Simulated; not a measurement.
**Run report: AlP, geometry relaxation (part 3 of 4)**

Continued. System: AlP (8 atoms in the cell). Method: DFT PBE, scalar-relativistic, plane waves, PAW, spin-polarised; cutoff 420 eV, 1×1×1 k-mesh, Gaussian smearing of 0.05 eV, collinear spins. The structure derives from a Materials Project entry. It belongs to a series of runs on one base structure; here: cluster of 8 atoms cut as a sphere about atom Al, atoms shaken.

Geometry of the input (Å; fractional positions):
```
12.4000  0.0000  0.0000
0.0000  12.2000  0.0000
0.0000  0.0000  13.1000
Al 0.4941  0.4619  0.6585
Al 0.3693  0.3540  0.4008
Al 0.6453  0.3620  0.4006
Al 0.4933  0.6437  0.4079
P  0.5043  0.4593  0.3418
P  0.3255  0.3664  0.5945
P  0.6638  0.3613  0.5907
P  0.4932  0.6389  0.5925
```

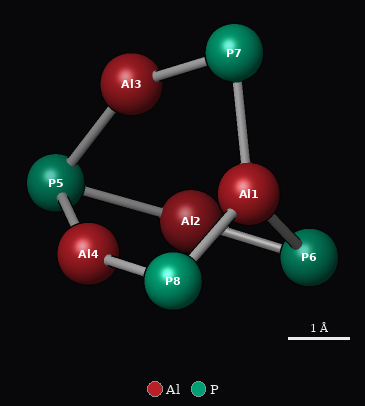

Fig. 1: The geometry at step 7 of the log (ball-and-stick view of the molecule without its box, seen at a tilt; atoms are numbered from 1 in the order of the input).

### What the program printed, continued
```
SCF iter   1: F=—  HF=-5164.760854 eV  |F-HF|=—  |Δ(HF+E_count)|=         —  Δρ=2.11e-3 (↑1.07e-3 ↓2.11e-3)  dr2=3.52e-1  dr2_m=2.07e-2  M=2.000 μB ∫|m|=3.060 μB  β_m=0.30  ethr=1.09e-3  ⟨swp⟩=1.0  Hψ=301  notcnv=0  defer=6
preconditioner: auto → Resta (q_TF=auto, 1.372 Å⁻¹)  ε∞=1.7  [insulator: Δε(μ)=0.225 eV  Ē_g=4.928 eV  σ=0.050 eV  W_gap=1.00  n_scr=80 (ndim 8)  ℏωp=4.3 eV  f_vac=0.759  D(μ)=0.15/eV (n_scr^D=0)  ε∞_Penn≈1.7  vacuum switching on, ρ_ref=1.8e-3 e/Å³]
spin=Collinear: Resta preconditioning applied to the charge; magnetization (m = ρ↑ − ρ↓) channel mixes plain (no charge-response kernel on spin).
SCF iter   2: F=—  HF=-5164.738196 eV  |F-HF|=—  |Δ(HF+E_count)|=   2.27e-2  Δρ=8.69e-4 (↑8.29e-4 ↓8.69e-4)  dr2=5.90e-2  dr2_m=6.56e-3  M=2.000 μB ∫|m|=3.169 μB  β_m=0.30  ethr=1.09e-3  ⟨swp⟩=3.5  Hψ=79  notcnv=0  defer=6
SCF iter   3: F=—  HF=-5164.747237 eV  |F-HF|=—  |Δ(HF+E_count)|=   9.04e-3  Δρ=9.32e-4 (↑5.55e-4 ↓9.32e-4)  dr2=2.78e-2  dr2_m=6.86e-3  M=2.000 μB ∫|m|=3.022 μB  β_m=0.39  ethr=1.84e-4  ⟨swp⟩=2.5  Hψ=77  notcnv=0  defer=8
SCF iter   4: F=—  HF=-5164.769852 eV  |F-HF|=—  |Δ(HF+E_count)|=   2.26e-2  Δρ=4.55e-4 (↑3.44e-4 ↓4.55e-4)  dr2=8.43e-3  dr2_m=2.30e-3  M=2.000 μB ∫|m|=2.916 μB  β_m=0.38  ethr=8.70e-5  ⟨swp⟩=3.0  Hψ=83  notcnv=0  defer=8
SCF iter   5: F=—  HF=-5164.778154 eV  |F-HF|=—  |Δ(HF+E_count)|=   8.30e-3  Δρ=3.56e-4 (↑2.45e-4 ↓3.56e-4)  dr2=3.82e-3  dr2_m=1.45e-3  M=2.000 μB ∫|m|=2.812 μB  β_m=0.45  ethr=2.63e-5  ⟨swp⟩=3.0  Hψ=87  notcnv=0  defer=8
SCF iter   6: F=—  HF=-5164.783674 eV  |F-HF|=—  |Δ(HF+E_count)|=   5.52e-3  Δρ=2.28e-4 (↑2.28e-4 ↓2.27e-4)  dr2=5.02e-3  dr2_m=7.59e-4  M=2.000 μB ∫|m|=2.736 μB  β_m=0.41  ethr=1.19e-5  ⟨swp⟩=2.0  Hψ=76  notcnv=0  defer=8
SCF iter   7: F=—  HF=-5164.786629 eV  |F-HF|=—  |Δ(HF+E_count)|=   2.95e-3  Δρ=2.29e-4 (↑1.40e-4 ↓2.29e-4)  dr2=2.63e-3  dr2_m=5.49e-4  M=2.000 μB ∫|m|=2.662 μB  β_m=0.41  ethr=1.19e-5  ⟨swp⟩=2.5  Hψ=70  notcnv=0  defer=8
SCF iter   8: F=—  HF=-5164.788662 eV  |F-HF|=—  |Δ(HF+E_count)|=   2.03e-3  Δρ=1.42e-4 (↑1.22e-4 ↓1.42e-4)  dr2=2.95e-4  dr2_m=2.94e-4  M=2.000 μB ∫|m|=2.606 μB  β_m=0.48  ethr=8.22e-6  ⟨swp⟩=2.0  Hψ=68  notcnv=0  defer=8
SCF iter   9: F=—  HF=-5164.790833 eV  |F-HF|=—  |Δ(HF+E_count)|=   2.17e-3  Δρ=9.67e-5 (↑9.46e-5 ↓9.67e-5)  dr2=8.67e-5  dr2_m=1.59e-4  M=2.000 μB ∫|m|=2.531 μB  β_m=0.65  ethr=9.23e-7  ⟨swp⟩=3.0  Hψ=100  notcnv=0  defer=8
SCF iter  10: F=—  HF=-5164.792604 eV  |F-HF|=—  |Δ(HF+E_count)|=   1.77e-3  Δρ=6.25e-5 (↑6.10e-5 ↓6.25e-5)  dr2=1.10e-4  dr2_m=6.31e-5  M=2.000 μB ∫|m|=2.450 μB  β_m=0.68  ethr=2.71e-7  ⟨swp⟩=28.5  Hψ=798  notcnv=0
SCF iter  11: F=—  HF=-5164.793175 eV  |F-HF|=—  |Δ(HF+E_count)|=   5.71e-4  Δρ=4.98e-5 (↑4.39e-5 ↓4.98e-5)  dr2=1.74e-4  dr2_m=3.08e-5  M=2.000 μB ∫|m|=2.416 μB  β_m=0.61  ethr=2.71e-7  ⟨swp⟩=3.5  Hψ=101  notcnv=0
SCF iter  12: F=—  HF=-5164.793548 eV  |F-HF|=—  |Δ(HF+E_count)|=   3.74e-4  Δρ=3.58e-5 (↑3.21e-5 ↓3.58e-5)  dr2=7.12e-5  dr2_m=1.80e-5  M=2.000 μB ∫|m|=2.381 μB  β_m=0.64  ethr=2.71e-7  ⟨swp⟩=3.5  Hψ=112  notcnv=0
SCF iter  13: F=—  HF=-5164.793694 eV  |F-HF|=—  |Δ(HF+E_count)|=   1.46e-4  Δρ=2.79e-5 (↑2.79e-5 ↓2.05e-5)  dr2=5.48e-5  dr2_m=8.42e-6  M=2.000 μB ∫|m|=2.368 μB  β_m=0.59  ethr=2.23e-7  ⟨swp⟩=21.0  Hψ=607  notcnv=0
iter 14 did not close the SCF: its close was put off for a magnetic moment that had not settled (scf_convergence_deferred on its scf_iter line)
SCF iter  14: F=-5164.793771 eV  HF=-5164.793766 eV  |F-HF|=5.01e-6  |Δ(HF+E_count)|=   7.17e-5  Δρ=1.88e-5 (↑1.72e-5 ↓1.88e-5)  dr2=1.59e-5  dr2_m=5.17e-6  M=2.000 μB ∫|m|=2.357 μB  β_m=0.67  ethr=1.71e-7  ⟨swp⟩=16.0  Hψ=528  notcnv=0
iter 15 did not close the SCF: its close was put off for a magnetic moment that had not settled (scf_convergence_deferred on its scf_iter line)
SCF iter  15: F=-5164.793778 eV  HF=-5164.793807 eV  |F-HF|=2.96e-5  |Δ(HF+E_count)|=   4.16e-5  Δρ=1.85e-5 (↑9.48e-6 ↓1.85e-5)  dr2=4.33e-5  dr2_m=2.57e-6  M=2.000 μB ∫|m|=2.353 μB  β_m=0.56  ethr=4.98e-8  ⟨swp⟩=15.5  Hψ=502  notcnv=0
iter 16 did not close the SCF: its close was put off for a magnetic moment that had not settled (scf_convergence_deferred on its scf_iter line)
SCF iter  16: F=-5164.793818 eV  HF=-5164.793815 eV  |F-HF|=3.06e-6  |Δ(HF+E_count)|=   7.95e-6  Δρ=9.60e-6 (↑8.78e-6 ↓9.60e-6)  dr2=2.65e-6  dr2_m=1.42e-6  M=2.000 μB ∫|m|=2.351 μB  β_m=0.72  ethr=4.98e-8  ⟨swp⟩=13.5  Hψ=450  notcnv=0
SCF iter  17: F=-5164.793826 eV  HF=-5164.793828 eV  |F-HF|=1.52e-6  |Δ(HF+E_count)|=   1.24e-5  Δρ=8.31e-6 (↑5.67e-6 ↓8.31e-6)  dr2=4.62e-6  dr2_m=7.05e-7  M=2.000 μB ∫|m|=2.349 μB  ethr=8.28e-9  ⟨swp⟩=13.5  Hψ=463  notcnv=0
SCF 2 converged in 17 iterations: F = -5164.793826 eV  dr2 = 4.62e-6
  greatest PAW one-centre occupation: 0.822 electrons in one spin orbital (limit 2), on the P atom at site 5 (counted from 0), in its partial waves of l = 0
relax step   2: F+E_penalty+E_count = -5164.79382624 eV  Δ(F+E_penalty+E_count) = -1.482e0 eV  max|allowed force component| = 2.116e0 eV/Å  Δτ_max = 0.1949 Å  (17 SCF iters, dr2 threshold 1.00e-4 eV, accepted)
[... from here on the SCF iterations and repeated set-up lines of each step are left out, up to the last step ...]
SCF 3 converged in 11 iterations: F = -5166.035669 eV  dr2 = 1.06e-6
relax step   3: F+E_penalty+E_count = -5166.03566941 eV  Δ(F+E_penalty+E_count) = -1.242e0 eV  max|allowed force component| = 1.561e0 eV/Å  Δτ_max = 0.1922 Å  (11 SCF iters, dr2 threshold 1.00e-4 eV, accepted)
SCF 4 converged in 13 iterations: F = -5166.816359 eV  dr2 = 6.97e-7
relax step   4: F+E_penalty+E_count = -5166.81635854 eV  Δ(F+E_penalty+E_count) = -7.807e-1 eV  max|allowed force component| = 1.073e0 eV/Å  Δτ_max = 0.1949 Å  (13 SCF iters, dr2 threshold 1.00e-4 eV, accepted)
SCF 5 converged in 11 iterations: F = -5167.151328 eV  dr2 = 5.62e-7
relax step   5: F+E_penalty+E_count = -5167.15132799 eV  Δ(F+E_penalty+E_count) = -3.350e-1 eV  max|allowed force component| = 4.490e-1 eV/Å  Δτ_max = 0.1975 Å  (11 SCF iters, dr2 threshold 1.00e-4 eV, accepted)
SCF 6 converged in 12 iterations: F = -5167.192366 eV  dr2 = 2.24e-7
relax step   6: F+E_penalty+E_count = -5167.19236600 eV  Δ(F+E_penalty+E_count) = -4.104e-2 eV  max|allowed force component| = 4.654e-1 eV/Å  Δτ_max = 0.1609 Å  (12 SCF iters, dr2 threshold 3.53e-5 eV, accepted)
SCF 7 converged in 10 iterations: F = -5167.212509 eV  dr2 = 1.24e-7
relax step   7: F+E_penalty+E_count = -5167.21250862 eV  Δ(F+E_penalty+E_count) = -2.014e-2 eV  max|allowed force component| = 2.190e-1 eV/Å  Δτ_max = 0.0536 Å  (10 SCF iters, dr2 threshold 3.79e-5 eV, accepted)
SCF 8 converged in 11 iterations: F = -5167.214783 eV  dr2 = 8.78e-8
relax step   8: F+E_penalty+E_count = -5167.21478319 eV  Δ(F+E_penalty+E_count) = -2.275e-3 eV  max|allowed force component| = 1.160e-1 eV/Å  Δτ_max = 0.0492 Å  (11 SCF iters, dr2 threshold 1.06e-5 eV, accepted)
SCF 9 converged in 10 iterations: F = -5167.217531 eV  dr2 = 2.26e-8
relax step   9: F+E_penalty+E_count = -5167.21753078 eV  Δ(F+E_penalty+E_count) = -2.748e-3 eV  max|allowed force component| = 2.299e-2 eV/Å  Δτ_max = 0.0181 Å  (10 SCF iters, dr2 threshold 2.98e-6 eV, accepted)
iter 1 solved again at ethr=7.05e-11 eV; its pass at ethr=3.10e-3 eV (dr2=2.25e-8 eV) is discarded
SCF iter   1: F=—  HF=-5167.217531 eV  |F-HF|=—  |Δ(HF+E_count)|=         —  Δρ=8.31e-7 (↑7.05e-7 ↓8.31e-7)  dr2=2.26e-8  dr2_m=9.23e-9  M=2.000 μB ∫|m|=2.208 μB  β_m=0.30  ethr=7.05e-11  ⟨swp⟩=1.0  Hψ=152  notcnv=0
preconditioner: auto → Resta (q_TF=auto, 1.372 Å⁻¹)  ε∞=1.6  [insulator: Δε(μ)=0.447 eV  Ē_g=5.835 eV  σ=0.050 eV  W_gap=1.00  n_scr=80 (ndim 8)  ℏωp=4.4 eV  f_vac=0.777  D(μ)=0.00/eV (n_scr^D=0)  ε∞_Penn≈1.6  vacuum switching on, ρ_ref=2.5e-3 e/Å³]
spin=Collinear: Resta preconditioning applied to the charge; magnetization (m = ρ↑ − ρ↓) channel mixes plain (no charge-response kernel on spin).
iter 2 did not close the SCF: its close was put off for a magnetic moment that had not settled (scf_convergence_deferred on its scf_iter line)
SCF iter   2: F=-5167.217531 eV  HF=-5167.217531 eV  |F-HF|=1.21e-8  |Δ(HF+E_count)|=   9.20e-9  Δρ=6.23e-7 (↑6.23e-7 ↓5.13e-7)  dr2=4.37e-9  dr2_m=5.28e-9  M=2.000 μB ∫|m|=2.208 μB  β_m=0.35  ethr=7.05e-11  ⟨swp⟩=10.0  Hψ=293  notcnv=0
iter 3 did not close the SCF: its close was put off for a magnetic moment that had not settled (scf_convergence_deferred on its scf_iter line)
SCF iter   3: F=-5167.217531 eV  HF=-5167.217531 eV  |F-HF|=6.56e-9  |Δ(HF+E_count)|=   9.38e-9  Δρ=5.86e-7 (↑4.27e-7 ↓5.86e-7)  dr2=6.05e-9  dr2_m=4.31e-9  M=2.000 μB ∫|m|=2.208 μB  β_m=0.52  ethr=1.37e-11  ⟨swp⟩=7.0  Hψ=282  notcnv=0
iter 4 did not close the SCF: its close was put off for a magnetic moment that had not settled (scf_convergence_deferred on its scf_iter line)
SCF iter   4: F=-5167.217531 eV  HF=-5167.217531 eV  |F-HF|=9.95e-10  |Δ(HF+E_count)|=   1.41e-8  Δρ=2.94e-7 (↑2.94e-7 ↓1.73e-7)  dr2=3.50e-9  dr2_m=8.36e-10  M=2.000 μB ∫|m|=2.208 μB  β_m=0.46  ethr=1.37e-11  ⟨swp⟩=8.0  Hψ=323  notcnv=0
SCF iter   5: F=-5167.217531 eV  HF=-5167.217531 eV  |F-HF|=8.00e-11  |Δ(HF+E_count)|=   3.29e-9  Δρ=1.22e-7 (↑8.63e-8 ↓1.22e-7)  dr2=6.20e-10  dr2_m=1.49e-10  M=2.000 μB ∫|m|=2.208 μB  ethr=1.09e-11  ⟨swp⟩=7.0  Hψ=289  notcnv=0
SCF 10 converged in 5 iterations: F = -5167.217531 eV  dr2 = 6.20e-10
relax step  10: F+E_penalty+E_count = -5167.21753081 eV  Δ(F+E_penalty+E_count) = -2.898e-8 eV  max|allowed force component| = 2.291e-2 eV/Å  Δτ_max = 0.0000 Å  (5 SCF iters, accepted)
WARN: The output density's exchange-correlation potential varies sharply where the density is thin. Do not read a vacuum level from v_tot or v_xc, or from such a field of the output density. On a cell that repeats whose density bears no net charge and no dipole along the vacuum's axis use v_es (v_loc + v_h of the components); under efield.dipole_correction with no amplitude use v_es + v_field, which holds any external_charges[].barrier, or the levels of the report's work_function block, which leave it out; under a non-zero efield.amplitude the vacuum is tilted and has no level; on a cell that repeats and bears such a dipole with no correction it is tilted too, and efield.dipole_correction with no amplitude gives each side of its ramp a level where efield: is served; in a cell that repeats whose density bears a net charge (total_charge, or a fill off its count) it is curved and has none; of a slab under crystal.periodic whose density bears no net charge use v_es, which has a level on each side, short of where the two are joined; of another it falls or rises all the way out and has none; of a slab beside external_charges read slab_vacuum_level instead, which it has where they leave it neutral. The grid or the basis barely resolves most such structure, and the values can differ between equally converged runs; as a rule a tighter scf.convergence.dr2_threshold does not remove it. Where the density itself ripples (under the LDA too) a higher basis.ecutwfc lessens it. The files hold the spikes' plane waves up to the density's cutoff. Files: v_tot_of_output_density and the like, and their columns of v_z.tsv (output.write_potential); v_xc_of_output_density and the like, and their columns of v_comp_z.tsv (output.write_potential_components). Measured: with its Gaussian average of σ = 0.25 Å subtracted twice, the exchange-correlation potential is over 0.1 eV at 14664 of the grid points where the equally averaged density (valence and model cores) is under 1e-3 e/Å³, and 2.23 eV at the most among them, at an averaged density of 2.0e-5 e/Å³. The input density's (outcome.potential() and, of a run that writes arrays, v_tot and v_xc) is over 0.1 eV, so measured, at 14649 points of its own thin density, 2.23 eV at the most. See output.write_potential in the manual, Limitations
SCF converged after 5 iterations
Magnetization: 2.0000 μB (17.0000 up, 15.0000 down)
Absolute magnetization: 2.2155 μB (∫|ρ↑−ρ↓|, with the PAW one-centre terms)
Spin contamination: 0.0189 ħ² per cell (⟨S²⟩ above its minimum at these occupations)
Per-site moments (μB) at R_I (Å): [(0.04259316102178939, 0.9698499083609096), (0.051269432847238706, 0.9083694979181758), (0.052395129799584446, 0.907700789610823), (0.05456759939691302, 0.9106901058707148), (-0.008506426398616944, 0.9729252772037166), (0.12683838287152688, 0.9083694979181758), (0.11955260944042459, 0.907700789610823), (0.14489825071658874, 0.9106901058707148)]
Free energy (F): -5167.217531 eV
Harris-Foulkes:  -5167.217531 eV  (|F-HF|=8.00e-11)
Internal energy: -5167.217531 eV  (E = F + TS)
E sigma→0 (E₀):  -5167.217531 eV
Fermi energy:    -3.908786 eV
--- Per-component energies (eV) ---
  E_band       = -263.756461
  E_kinetic    = 354.939290
  E_local      = -2741.977837  (includes V_loc(G=0)·N_el)
  E_nonlocal   = 180.552754
  E_hartree    = 1164.925501
  E_xc         = -392.600092
  E_vxc        = -341.721461  (∫ρ·V_xc dr)
  E_paw        = -4147.324921  (= ΣΔE_a)
  E_vpaw       = -45.400172  (= ΣTr[D̂ρ^β])
  E_aug_tail   = 0.000005  (compensation charges beyond the density's cutoff)
  E_ewald      = 414.267770
  E_smearing   = -0.000000  (= −TS)
  E_closure    = 0.000000  (closes the sum)
  Σ components = -5167.217531   (vs F -5167.217531, Δ=0.00e0)
--- Forces (eV/Å), atoms counted from 1 ---
  atom   1  Al    -0.00202559     0.00155858     0.01820785
  atom   2  Al    -0.00427634    -0.00210147    -0.01792685
  atom   3  Al     0.00633484    -0.00007339    -0.01629145
  atom   4  Al     0.00048578     0.00402087    -0.02290363
  atom   5  P     -0.00216695    -0.00164042     0.00879381
  atom   6  P     -0.00739364    -0.00619556     0.00701170
  atom   7  P      0.00867796    -0.00813050     0.00908150
  atom   8  P      0.00036709     0.01256470     0.01405128
  max |Σ_I F_I| component: 2.42e-5 eV/Å
--- Band table (eV) ---
  k-point 0 ↑: bands = ["-15.1702", "-13.9596", "-13.4107", "-13.4029", "-8.9192", "-8.4431", "-8.4116", "-7.8399", "-6.1430", "-6.1230", "-6.0908", "-5.8621", "-5.8525", "-4.7719", "-4.7225", "-4.2709", "-4.1323", "-2.9145", "-2.8782", "-2.2522", "-1.9151", "-1.8467", "-0.8400", "-0.2044", "-0.1608", "0.0386"]
  k-point 0 ↓: bands = ["-15.1193", "-13.7669", "-13.1649", "-13.1439", "-8.7619", "-8.2594", "-8.2341", "-7.6187", "-6.0033", "-5.9938", "-5.9767", "-5.6861", "-5.6731", "-4.4322", "-4.3960", "-3.6853", "-3.5144", "-2.4066", "-2.3751", "-2.0866", "-1.6545", "-1.5900", "-0.4560", "0.0071", "0.0443", "0.4376"]
--- Relaxed structure (10 steps of the walk, 10 accepted, 0 SCFs on fresh bases) ---
  F+E_penalty+E_count = -5167.21753081 eV   max|allowed force component| = 2.291e-2 eV/Å
  atoms:
    - { symbol: Al, position: [0.4974186243169785, 0.4544549118978283, 0.6057691031145366] }
    - { symbol: Al, position: [0.3847259506231459, 0.3778009830545179, 0.4295472235639932] }
    - { symbol: Al, position: [0.6237224712056736, 0.3916903405852099, 0.43277998085365016] }
    - { symbol: Al, position: [0.49091794280859574, 0.5963634350738454, 0.4331289552761931] }
    - { symbol: P, position: [0.5020241527440067, 0.4569808252027842, 0.3084840732745514] }
    - { symbol: P, position: [0.3302546835305727, 0.3647577190803645, 0.58908250988983] }
    - { symbol: P, position: [0.6613027487021889, 0.3583609597495673, 0.5939852281569074] }
    - { symbol: P, position: [0.498525330368838, 0.6470590918558818, 0.5947495676703384] }
--- Löwdin populations: 8 sites ---
  site symbol       q [e]    m [muB]
     0     Al      2.5346     0.1682
     1     Al      2.6075     0.2776
     2     Al      2.6105     0.2838
     3     Al      2.6039     0.2921
     4      P      5.2688    -0.0392
     5      P      5.2697     0.3193
     6      P      5.2732     0.3006
     7      P      5.2646     0.3639
  spilling = 0.017725 (of n_electrons = 32.000000)
```

### File populations.tsv
```
# site	symbol	l	j	q_up	q_dn
# orbitals = lowdin
# n_electrons = 32.000000
# spilling = 0.017725
0	Al	0_3S	-	0.477898	0.420138
0	Al	1_3P	-	0.873481	0.763083
1	Al	0_3S	-	0.577060	0.463689
1	Al	1_3P	-	0.865514	0.701242
2	Al	0_3S	-	0.578704	0.462457
2	Al	1_3P	-	0.868441	0.700917
3	Al	0_3S	-	0.581972	0.464274
3	Al	1_3P	-	0.866021	0.691665
4	P	0_3S	-	0.806277	0.782848
4	P	1_3P	-	1.808546	1.871141
5	P	0_3S	-	0.816071	0.809201
5	P	1_3P	-	1.978416	1.665980
6	P	0_3S	-	0.814958	0.808306
6	P	1_3P	-	1.971937	1.677999
7	P	0_3S	-	0.817882	0.810041
7	P	1_3P	-	1.996323	1.640307
```

### Trajectory as extended XYZ (Å, eV, eV/Å), 10 frames, from step=1 to step=10
```
8
Lattice="12.4000 0.0000 0.0000 0.0000 12.2000 0.0000 0.0000 0.0000 13.1000" Properties=species:S:1:pos:R:3:forces:R:3 step=1 energy=-5163.31149
Al    6.1264    5.6347    8.6266   -0.0992  -1.1321  -2.3293
Al    4.5795    4.3191    5.2505   -0.0765  -0.0836   2.0505
Al    8.0017    4.4164    5.2484   -0.2759  -0.0652   1.9146
Al    6.1172    7.8530    5.3438    0.0380  -0.9611   1.3311
P     6.2534    5.6039    4.4781    0.0916   0.9645  -2.1927
P     4.0368    4.4695    7.7882    0.6779   0.4078  -0.4082
P     8.2312    4.4075    7.7385   -0.4144   0.5135  -0.2579
P     6.1161    7.7950    7.7623    0.0583   0.3563  -0.1081
8
Lattice="12.4000 0.0000 0.0000 0.0000 12.2000 0.0000 0.0000 0.0000 13.1000" Properties=species:S:1:pos:R:3:forces:R:3 step=2 energy=-5164.79383
Al    6.1266    5.5732    8.4416    0.0323  -0.9076  -2.1162
Al    4.6237    4.3452    5.3685    0.3385   0.3694   1.9569
Al    7.9393    4.4359    5.3520   -0.5747   0.2984   1.9073
Al    6.1203    7.7776    5.4220    0.0430  -0.9033   1.3136
P     6.2500    5.6234    4.3558   -0.0237   0.3086  -1.9540
P     4.0572    4.4892    7.7687    0.2391   0.1629  -0.5416
P     8.2230    4.4392    7.7460   -0.1281   0.3298  -0.3836
P     6.1222    7.8154    7.7819    0.0733   0.3420  -0.1819
```

Time and hardware: the PBE relaxation behind this (8 atoms in its input) took 53 s of wall time on 4 threads of Intel Xeon 6975P-C (Granite Rapids), with a peak memory of 1.5 GiB. Launch command: `dft run input.yaml --threads 4 --pin off --max-ram 11264MiB --backend cpu --events-out ev --progress --plain --runs-dir out`. The host was shared with other jobs. The program was a development build.
